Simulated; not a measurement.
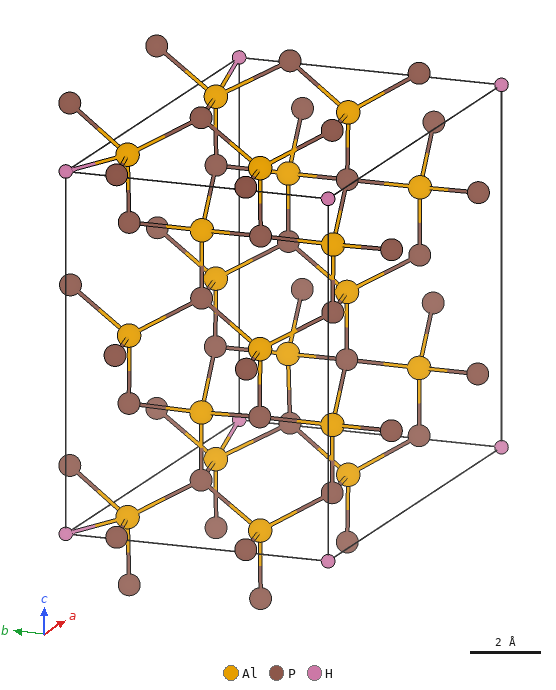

Crystal structure, ball-and-stick style, seen from a general direction. Thin lines show the simulation cell, with boundary atoms drawn in all their periodic places. Some atoms of the next cells are drawn as well.

- The stoichiometry is Al16P16H.
- Atoms per cell: 33 (16 Al, 16 P, 1 H).

Its origin is a structure listed in the Materials Project, repeated into a supercell with a point defect put in. The cell was then strained or its atoms displaced on purpose. It was set up as input for a calculation with the program.

A run of the PBEsol path search behind this lasted 7.7 min of wall time on 4 threads of Intel Xeon Platinum 8488C (Sapphire Rapids). Shared host; development build.
